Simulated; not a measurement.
Run report: Ta4N, geometry relaxation (part 1 of 2)

System: Ta4N (slab, 5 atoms in the cell).
Method: DFT PBE, scalar-relativistic, plane waves, PAW, PAW set soft_1, no spin polarisation.

The structure derives from an entry of the Crystallography Open Database. The input holds or restrains some coordinates.

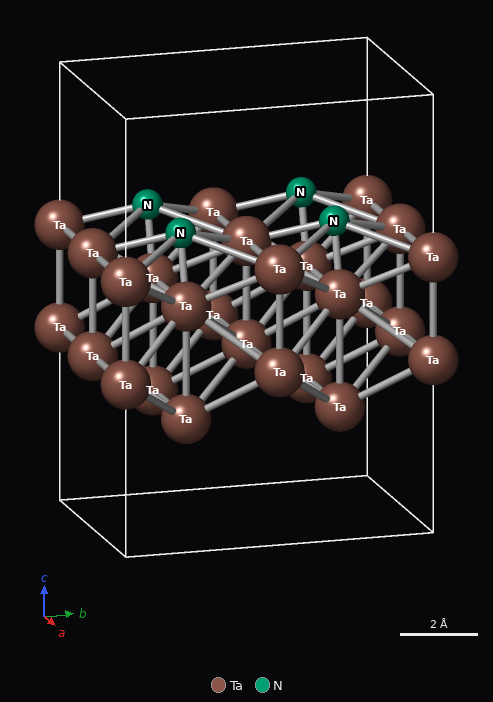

**Figure 1.** The structure as given in the input (ball-and-stick view of the 2 × 2 repeat of the cell, with the vacuum cut short, seen slightly off an axis). An atom can appear more than once, as a periodic image.

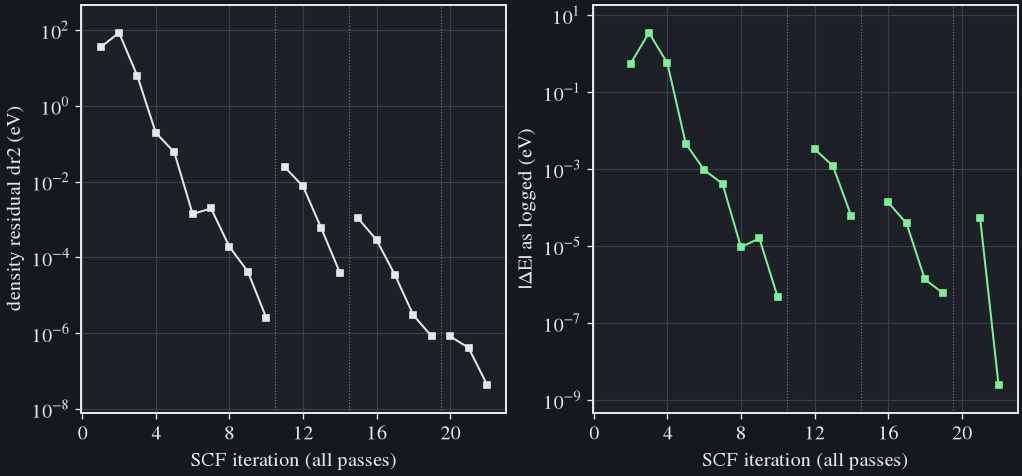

**Figure 2.** Convergence of the self-consistent field: density residual dr2 and size of the energy change against the SCF iteration. The dotted lines part the SCF passes of the relaxation: geometry steps, rejected trials and re-solves on a re-selected basis. The passes take 10, 4, 5 and 3 iterations.

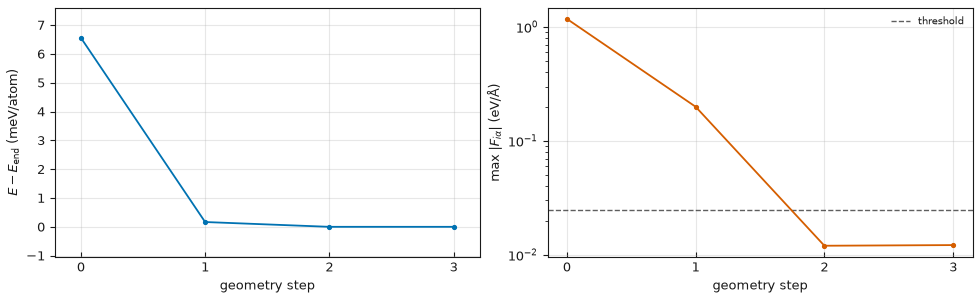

**Figure 3.** Progress of the restrained relaxation, step by step (the first geometry is step 0 here and step 1 in the log).

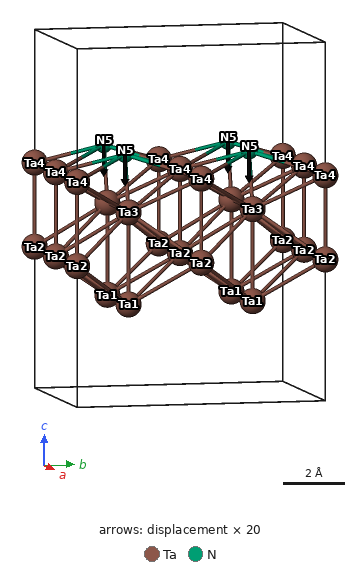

**Figure 4.** The starting structure with the displacements as black arrows, magnified 20 times (ball-and-stick view of the 2 × 2 repeat of the cell, with the vacuum cut short, seen slightly off an axis). After 3 geometry steps the energy has fallen by 6.6 meV per atom. The largest force component left free by the constraints goes from 1.2 to 0.012 eV/Å. The largest move is that of N5, 0.054 Å. Ta stays in place. The cell doesn't change. Among the contacts that change: Ta3–N5 1.934 → 1.882 Å, Ta4–N5 2.421 → 2.407 Å. (Atoms are counted from 1 in the order of the input.)

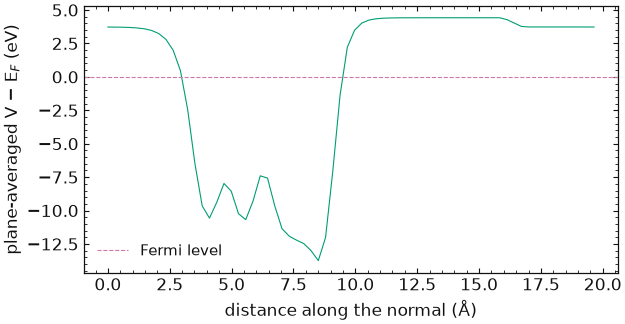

**Figure 5.** Plane average of the electrostatic potential energy of an electron across the cell, from the Fermi level. The vacuum level lies 4.42 eV above the Fermi level on the upper side and 3.73 eV on the lower.

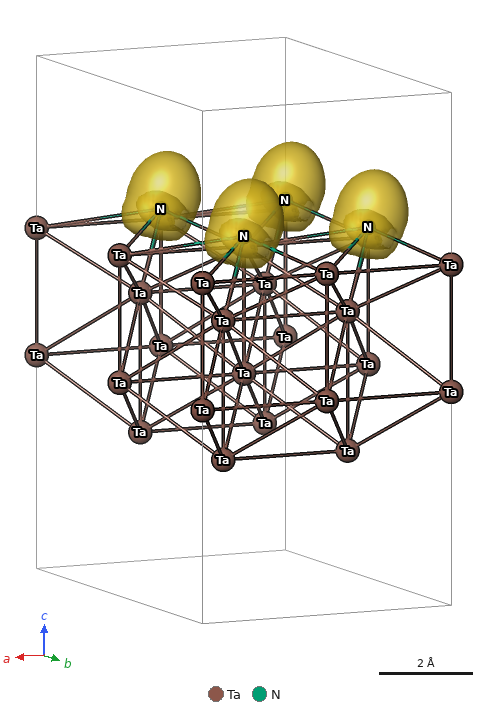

**Figure 6.** Isosurface of the ELF at 0.75 (yellow), seen at an oblique angle. Only the valence region is drawn (cores and ρ < 0.01 e/Å³ removed). Sticks mark near contacts. Values along some short contacts: Ta–N (1.88 Å): the ELF peaks at about 0.85 in the valence shell of N, 0.6 Å from its nucleus, and drops to about 0.35 between the two atoms. Ta–Ta (2.80 Å): the ELF is about 0.40 at the midpoint (no localised pair between them). The plotted fields are those of the smooth pseudo-waves, so they aren't physical inside the PAW spheres.

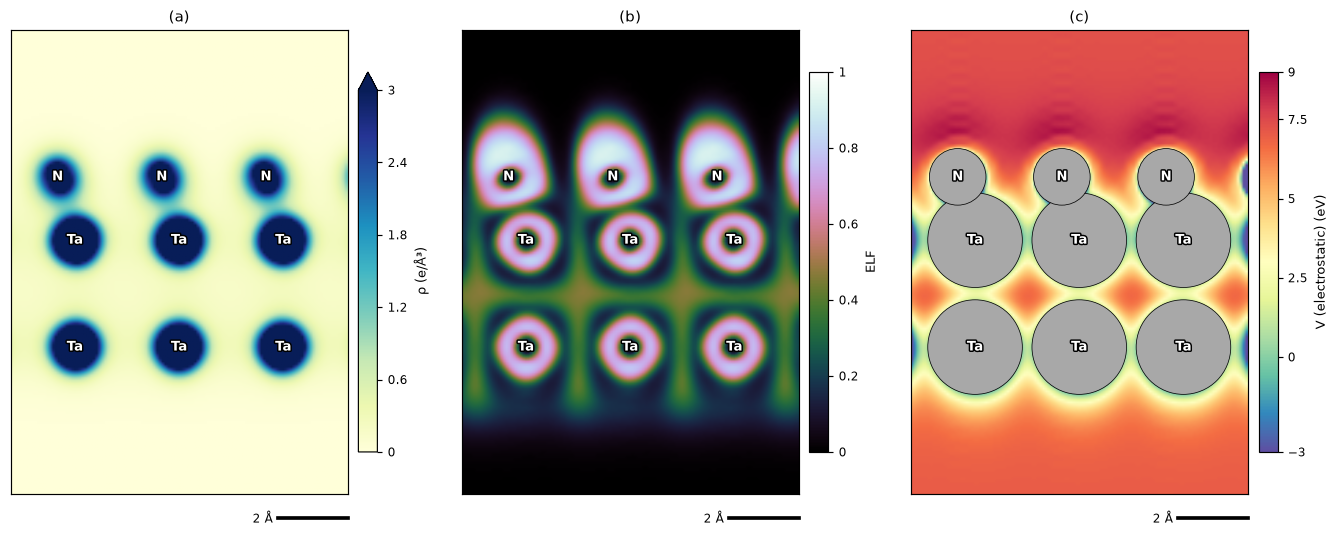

**Figure 7.** (a) valence charge density (pseudo); (b) ELF; (c) electrostatic potential energy of an electron on the (010) plane of the calculation cell, a cut from vacuum to vacuum. Grey discs, where drawn, cover atomic cores. The section cuts through Ta and N sites. Ta–N (1.88 Å): the density is about 1.3 e/Å³ at the midpoint; the ELF peaks at about 0.85 in the valence shell of N, 0.6 Å from its nucleus, and drops to about 0.35 between the two atoms. Ta–Ta (2.99 Å): the density is about 0.28 e/Å³ at the midpoint; the ELF is about 0.35 at the midpoint (no localised pair between them). Ta–Ta (3.06 Å): ρ is about 0.26 e/Å³ halfway; the ELF is about 0.35 at the midpoint (no localised pair between them). The density dies away to nearly zero in the vacuum. The strong features right at Ta lie inside the PAW spheres (semicore, d or f shells) and say nothing about bonding.

The input and output of the run follow.

Input file:
```yaml
crystal:
  lattice:
    - [2.9861803524, 0.0, 0.0]
    - [0.0, 4.223096754, 0.0]
    - [0.0, 0.0, 19.7920392323]
  atoms:
    - { symbol: Ta, position: [0.5, 0.5, 0.2021014587] }
    - { symbol: Ta, position: [0.0, 0.0, 0.2775403843] }
    - { symbol: Ta, position: [0.5, 0.5, 0.3568510217] }
    - { symbol: Ta, position: [0.0, 0.0, 0.4189583062] }
    - { symbol: "N", position: [0.3333333333, 0.5, 0.4512945396] }
basis:
  ecutwfc: 420
kpoints:
  mp_grid: { grid: [9, 6, 1] }
hamiltonian:
  xc: pbe
  pseudopotentials: { kind: paw, paw: { folder: soft_1 } }
scf:
  occupations: { method: gaussian, width: 0.1 }
output:
  forces: true
  eigenvalues: true
  write_density: true
  write_potential: true
  elf: true
  volumetric_format: npy
relax:
  adjacent_minimum: "off"
  f_tol: 0.025
  max_steps: 16
  constraints: [{ sites: [0, 1, 2, 3] }, { sites: [4], fix: xy }]
efield:
  axis: 3
  dipole_correction: true
  ramp_width: 0.04
```

Command:
```bash
dft run input.yaml --threads 2 --pin off --max-ram 6144MiB --backend cpu --events-out ev --progress --plain --runs-dir out
```

What the program printed:
```
Engine: dft, aarch64-unknown-linux-gnu
Pseudopotentials: kind: paw
Pseudopotential: Ta, paw, valence charge 13, recommended cutoff 420 eV (normal), [file]
Pseudopotential: N, paw, valence charge 5, recommended cutoff 420 eV (normal), [file]
Functional definition: PBE
  parameter kappa = 0.804
  parameter beta = 0.06672455060314922
  exchange = pbe_x(kappa = kappa, mu = beta*pi^2/3)
  correlation = pbe_c(beta = beta)
Crystal: 5 atoms, lattice volume = 249.596 Å³
Basis set: ecut = 420 eV, 4845 PW (Γ), exchange–correlation on 40×60×270 points (8 copies of the dense FFT grid, shifted against one another)
Bands: 35, of which v1, the nominal top of the filled ones, is band 29 counted from 1 (28 counted from 0)
Symmetry: 2 space group operations
Space group: Pm (ITA 6), of the structure as read, at distance tolerance 6.3e-5 Å
k-points: 20 of 54 (time reversal used)
Non-local potential: Ta, projectors of the file, l = 0: 3, l = 1: 2, l = 2: 2, l = 3: 1
Non-local potential: N, projectors of the file, l = 0: 2, l = 1: 2, l = 2: 1
PAW form: soft (Blöchl's): semilocal exchange-correlation on the pseudo side does not see the compensation charge
PAW one-centre angular grid: Ta, 590 points (default); XC on 64 Gauss nodes
PAW one-centre angular grid: N, 110 points (default); XC on 64 Gauss nodes
Initial density: superposition of atomic densities (neutral atoms: chi_scale 0, normalization atom)
Initial wavefunctions: pseudopotential atomic-orbital guess
Functional: x = pbe(κ = 0.804, μ = 0.2195149727645171), c = pbe(β = 0.06672455060314922)
SCF iter   1: F=—  HF=-40116.925648 eV  |F-HF|=—  |Δ(HF+E_count)|=         —  Δρ=5.91e-2  dr2=3.54e1  ethr=3.10e-3  p=-0.000 e·Å  D=-2.10e-6 V/Å  ΔV_dip=0.00 eV  dr2_dipole=5.25e0  V_vac-E_F(+/−)=6.95/6.95 eV  ⟨swp⟩=8.8  Hψ=3531  notcnv=0
efield: sawtooth ramp at fractional position 0.8067 (placed from the atoms, in the widest stretch of the axis that holds none; the zero of the levels goes with the place), width 0.0400; the density the first Hamiltonian is built on has a dipole p = -0.000 e·Å; the dipole correction subtracts the counter field D = -2.10e-6 V/Å, which shifts the + side's vacuum level by +0.00 eV against the − side's; the planar-averaged density in the ramp window peaks in size at 1.6e-6 e/Å³
preconditioner: auto → LDOS  [metal: Δε(μ)=0.034 eV  Ē_g=5.498 eV  σ=0.100 eV  W_gap=0.19  n_scr=36 (ndim 8)  ℏωp=11.8 eV  f_vac=0.566  D(μ)=5.88/eV (n_scr^D=30)  β→1.0]
SCF iter   2: F=—  HF=-40116.375968 eV  |F-HF|=—  |Δ(HF+E_count)|=   5.50e-1  Δρ=5.57e-2  dr2=8.54e1  ethr=3.10e-3  p=-0.293 e·Å  D=-2.12e-1 V/Å  ΔV_dip=4.20 eV  dr2_dipole=3.30e1  V_vac-E_F(+/−)=4.19/-0.01 eV  ⟨swp⟩=8.8  Hψ=2804  notcnv=0  defer=19  recentre
SCF iter   3: F=—  HF=-40112.861017 eV  |F-HF|=—  |Δ(HF+E_count)|=    3.51e0  Δρ=2.04e-2  dr2=6.07e0  ethr=3.10e-3  p=-0.070 e·Å  D=-5.07e-2 V/Å  ΔV_dip=1.00 eV  dr2_dipole=9.56e-1  V_vac-E_F(+/−)=5.57/4.58 eV  ⟨swp⟩=6.0  Hψ=2128  notcnv=0  defer=16
SCF iter   4: F=—  HF=-40112.294229 eV  |F-HF|=—  |Δ(HF+E_count)|=   5.67e-1  Δρ=5.25e-3  dr2=1.94e-1  ethr=3.10e-3  p=-0.057 e·Å  D=-4.12e-2 V/Å  ΔV_dip=0.82 eV  dr2_dipole=4.13e-2  V_vac-E_F(+/−)=4.72/3.91 eV  ⟨swp⟩=3.6  Hψ=1246  notcnv=0  defer=13
SCF iter   5: F=—  HF=-40112.289628 eV  |F-HF|=—  |Δ(HF+E_count)|=   4.60e-3  Δρ=2.01e-3  dr2=6.01e-2  ethr=3.41e-4  p=-0.063 e·Å  D=-4.53e-2 V/Å  ΔV_dip=0.90 eV  dr2_dipole=2.22e-2  V_vac-E_F(+/−)=4.63/3.74 eV  ⟨swp⟩=2.2  Hψ=1056  notcnv=0  defer=13
SCF iter   6: F=—  HF=-40112.288672 eV  |F-HF|=—  |Δ(HF+E_count)|=   9.57e-4  Δρ=5.34e-4  dr2=1.40e-3  ethr=1.06e-4  p=-0.057 e·Å  D=-4.13e-2 V/Å  ΔV_dip=0.82 eV  dr2_dipole=2.38e-4  V_vac-E_F(+/−)=4.62/3.80 eV  ⟨swp⟩=1.7  Hψ=715  notcnv=0  defer=12
SCF iter   7: F=—  HF=-40112.289087 eV  |F-HF|=—  |Δ(HF+E_count)|=   4.16e-4  Δρ=2.67e-4  dr2=1.97e-3  ethr=2.46e-6  p=-0.057 e·Å  D=-4.16e-2 V/Å  ΔV_dip=0.82 eV  dr2_dipole=6.47e-4  V_vac-E_F(+/−)=4.61/3.79 eV  ⟨swp⟩=2.6  Hψ=972  notcnv=0  defer=12
SCF iter   8: F=—  HF=-40112.289078 eV  |F-HF|=—  |Δ(HF+E_count)|=   9.38e-6  Δρ=1.20e-4  dr2=1.91e-4  ethr=2.46e-6  p=-0.059 e·Å  D=-4.26e-2 V/Å  ΔV_dip=0.84 eV  dr2_dipole=2.02e-5  V_vac-E_F(+/−)=4.60/3.76 eV  ⟨swp⟩=1.7  Hψ=718  notcnv=0  defer=12
SCF iter   9: F=—  HF=-40112.289094 eV  |F-HF|=—  |Δ(HF+E_count)|=   1.60e-5  Δρ=5.64e-5  dr2=4.25e-5  ethr=3.35e-7  p=-0.060 e·Å  D=-4.34e-2 V/Å  ΔV_dip=0.86 eV  dr2_dipole=5.24e-6  V_vac-E_F(+/−)=4.60/3.74 eV  ⟨swp⟩=2.0  Hψ=812  notcnv=0  defer=12
SCF iter  10: F=-40112.289093 eV  HF=-40112.289094 eV  |F-HF|=1.48e-6  |Δ(HF+E_count)|=   4.68e-7  Δρ=1.69e-5  dr2=2.57e-6  ethr=2.74e-8  p=-0.060 e·Å  D=-4.38e-2 V/Å  ΔV_dip=0.87 eV  dr2_dipole=7.62e-8  V_vac-E_F(+/−)=4.60/3.73 eV  ⟨swp⟩=24.1  Hψ=7600  notcnv=0
SCF 1 converged in 10 iterations: F = -40112.289093 eV  dr2 = 2.57e-6
  greatest PAW one-centre occupation: 0.999 electrons in one spin orbital (limit 2), on the Ta atom at site 2 (counted from 0), in its partial waves of l = 0
relax step   1: F+E_penalty+E_count = -40112.28909296 eV  Δ(F+E_penalty+E_count) = +0.000e0 eV  max|allowed force component| = 1.177e0 eV/Å  Δτ_max = 0.0000 Å  (10 SCF iters, dr2 threshold 1.56e-5 eV, accepted)
Initial density: handed on by an earlier stage of this run
Initial wavefunctions: those handed on with the density
iter 1 solved again at ethr=4.20e-5 eV; its pass at ethr=3.10e-3 eV (dr2=2.40e-2 eV) is discarded
```

A run of the PBE relaxation behind this (5 atoms in its input) took 26 s of wall time on 2 threads of AMD EPYC 7R43 (Zen 3), with a peak memory of 0.56 GiB. The host was shared, and the program was a development build.
